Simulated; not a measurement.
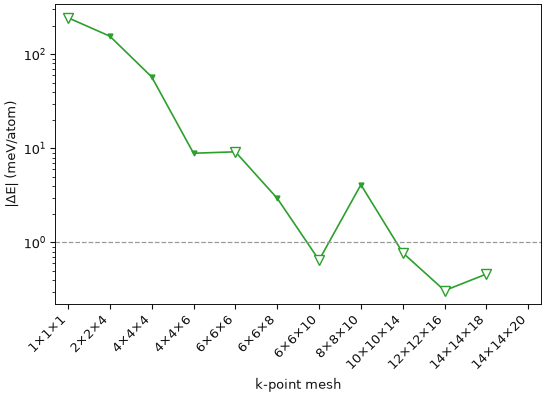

Convergence test: the k-point mesh is varied and all else is held.
The run: Al2Cu (P4/mmm, 3 atoms in the cell), by the program, DFT PBE, scalar-relativistic, plane waves, PAW; cutoff 420 eV, Gaussian smearing of 0.1 eV.
ΔE is the free energy less its value at the densest setting, 14×14×20.
Dashed lines or grey bands mark the tolerance: 1 meV/atom.
On logarithmic panels, open markers lie below the reference value and filled ones above.

**From which setting is the free energy converged to 1 meV/atom?**

The free energy is within 1 meV/atom of the densest setting's value from 10×10×14 on. The agreement at 6×6×10 is by chance. It is off by 250 meV/atom at 1×1×1, 9.2 meV/atom at 6×6×6 and 4.1 meV/atom at 8×8×10. The system is metallic at this level.

Run times: 12 timed runs behind this (PBE single point; inputs of 3 atoms) needed 1.3 to 37 s of wall time each (median 6.4 s), on one thread of AMD EPYC (Zen 3). The hosts were shared, so the times are rough. The program was a development build.
